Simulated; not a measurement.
**A point defect in Ga2AsP: densities and their changes**

Supercell: a = 7.86 Å, b = 13.03 Å, c = 13.61 Å, α = 94.99°, β = 90.00°, γ = 98.67°.

Method: DFT PBE, scalar-relativistic, plane waves, PAW.

Core electrons are frozen (PAW), so the maps are meaningful between the atoms, not at the nuclei.

Part 1: The defect

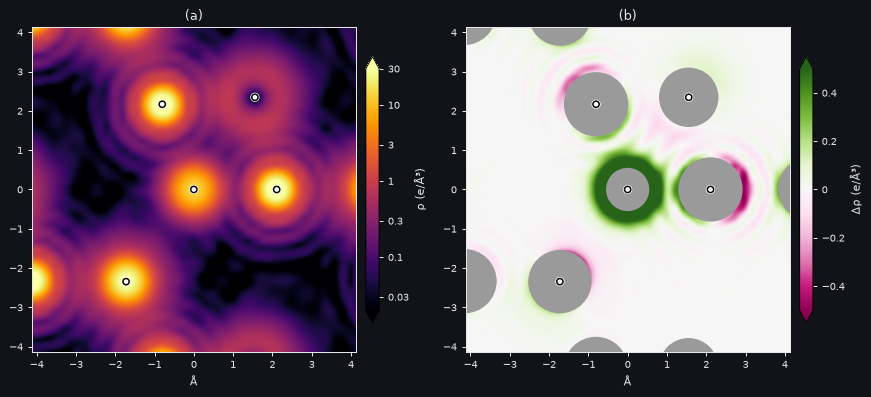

A point defect in Ga2AsP, in a 64-site supercell (relaxed): (a) valence pseudo-density and (b) its difference from the perfect crystal, on a plane through the defect site (centre) and two of its neighbours; periodic copies of the defect may show near the edges. Circles mark nuclei; grey discs cover the cores in (b).

Host space group R3m; k mesh 2×1×1, Gaussian smearing of 0.05 eV; spin-polarised. The host cell comes from a database of computed structures, not from a measurement. Periodic copies of the defect are only 7.9 Å apart, so its states may overlap. The defect started at one place with small seeded moments; other sites and spin states weren't tried.

Which defect is it: interstitial F, a phosphorus vacancy or a gallium vacancy?

Interstitial F: the cell holds an extra atom off the host sites. Counted by group (filled d shells left out), the cell holds 7 valence electrons more than the perfect one, and no moment. The electron count is odd, yet no moment remains: both spins share partly filled bands (by smearing, or filled at some k-points only), which isn't shown to be the ground state.

Part 2: States near the Fermi level

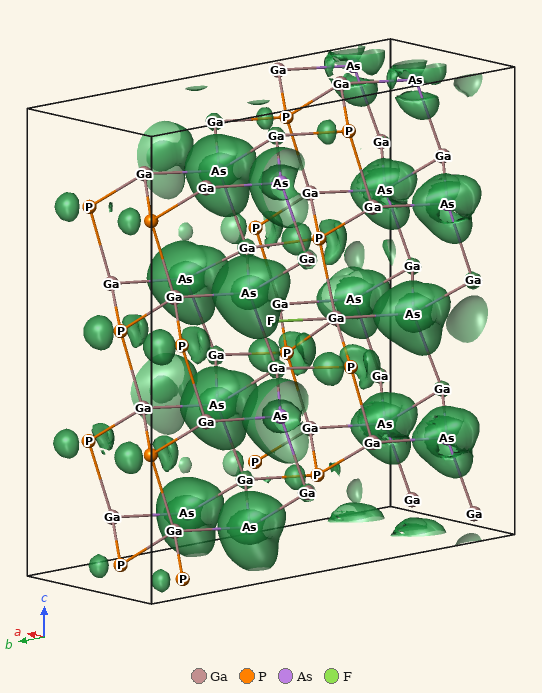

Interstitial F in Ga2AsP (64-site supercell, relaxed). Density of the Kohn–Sham states between −0.25 and +0.25 eV from the Fermi level, scaled to one electron: green surface at 0.003 1/Å³, in the supercell (defect at the centre) seen at an oblique angle.

Is this a localised defect state, and where does it sit?

The summed density of these states is spread over much of the cell: under 10 % lies on the five atoms within 2.4 Å of the site, out of 65. Shares are sums over atomic cells sized by the Bader volumes. Projected on a minimal set of atomic orbitals, a measure other than the cells, its character is As 4p (55 %), P 3p (30 %) and Ga 4p (10 %). The window holds 3.0 one-electron states a cell. The perfect supercell's gap on this k mesh is 1.0 eV (semilocal functionals narrow gaps, and a coarse mesh can miss the band edges). The defect cell has no gap at its Fermi level, and these states belong to a host band.

Part 3: Changing the charge

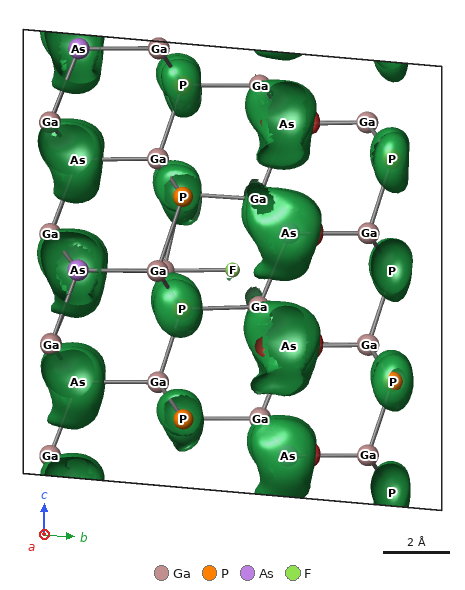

Interstitial F in Ga2AsP (64-site supercell, charge −1 at the neutral defect's positions). Change of density from the neutral defect, for each electron added, positive where density is gained: green surfaces at +0.0015 and red ones at −0.0015 1/Å³, in the supercell (defect at the centre) seen along the a axis (the regions close to the nuclei are left out). Cores are masked to 0.8 Å (Ga), 0.8 Å (P), 0.8 Å (As) and 0.6 Å (F).

Host space group R3m; k mesh 2×1×1, Gaussian smearing of 0.05 eV; spin-polarised; the charge is compensated by a uniform background, with no correction for the cell's size. The F atom has relaxed 1.0 Å away from where it was put; distances are from its end position. The host cell comes from a database of computed structures, not from a measurement. Periodic copies of the defect are only 7.9 Å apart, so its states may overlap. The defect started at one place with small seeded moments; other sites and spin states weren't tried.

Where does the charge come from or go?

The map is the change of the whole density, so it holds the host's screening as well as the carrier: under 10 % of it stands above the even share that like atoms far from the site hold, and under 10 % lies on the five atoms within 2.4 Å of the site, out of 65.
- Shares are sums over atomic cells sized by the Bader volumes.
- Neither charge state keeps a moment in this calculation; in the one with an odd electron count both spins share partly filled bands, which isn't shown to be the ground state.
- The neutral cell has no gap at its Fermi level: its highest electrons sit in a partly filled band, so moments needn't be whole; PBE's narrow gaps, its spreading of carriers and the small cell can add to this.

Run times: 5.5 min (neutral defect), 45 s (perfect supercell), 5.8 min (state densities) and 5.6 min (charged defect), on 8 threads of Arm Neoverse N1, with other jobs on the host.
